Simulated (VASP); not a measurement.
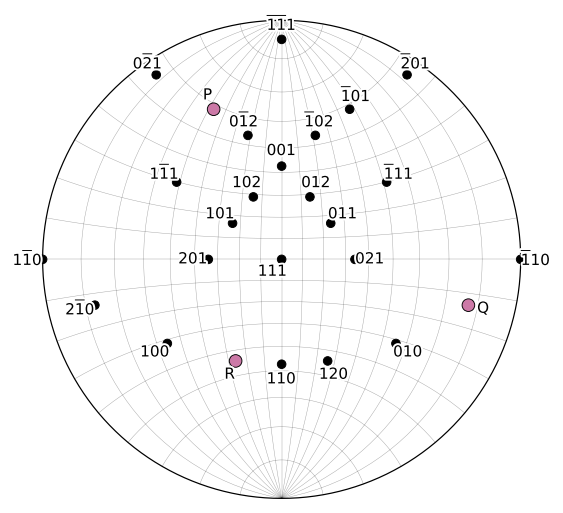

Crystal: GeO2, an entry of the Crystallography Open Database, as set up for an electronic-structure calculation. Stereographic projection of plane normals (upper hemisphere) centred on (1 1 1). Geometry calculated from the standardised cell; symmetry tolerance 0.002 Å.

a = 4.395 Å, b = 4.395 Å, c = 2.860 Å, α = 90.00°, β = 90.00°, γ = 90.00°.

Q: Index the poles marked P, Q, R.

A: P is (0 −1 1), 69.2° from the centre; Q is (−1 2 0), 77.6° from the centre; R is (2 1 0), 50.0° from the centre.

Q: What is the angle between the normals of (1 2 0) and (2 1 0), and what are their d_hkl = 1/|g|?

A: 36.9°; d = 1.966 Å and 1.966 Å.

Run time: the PBE single point behind this (6 atoms in its input) needed 91 s (wall time) on one MPI rank of Intel Xeon Platinum 8488C (Sapphire Rapids). The host was shared with other jobs, which can slow a run.
